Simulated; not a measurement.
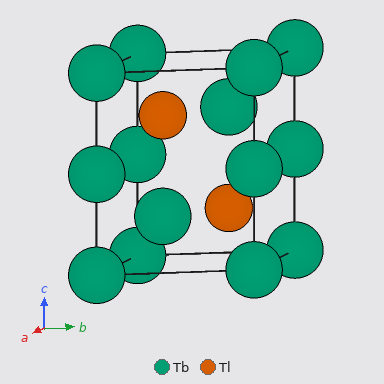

We look at a spheres-only model of the crystal slightly off an axis. The conventional unit cell is drawn as a box.

Count the atoms and give the formula.

Tb₂Tl. The cell holds 4 Tb, 2 Tl, counting shared atoms by their share.

Which Bravais lattice does it have?

Primitive hexagonal.

Which space group does it belong to?

P6_3/mmc (No. 194), with Tb on 2a, Tl on 2c and Tb on 2d.

Which known structure type is this?

Ni₂In type.

The geometry is that of a structure as deposited in the Crystallography Open Database, scaled to 96.6 % of the listed volume, without relaxation. A calculation with the program used it as input.

At this level of theory the cell isn't at rest (compressed, at 4 GPa), so its distances can differ from those at equilibrium, the more so the softer the solid.

Timing: the run behind this (6 atoms in its input) needed 7.3 min (wall time) on one thread (processor not recorded). The program was a development build.
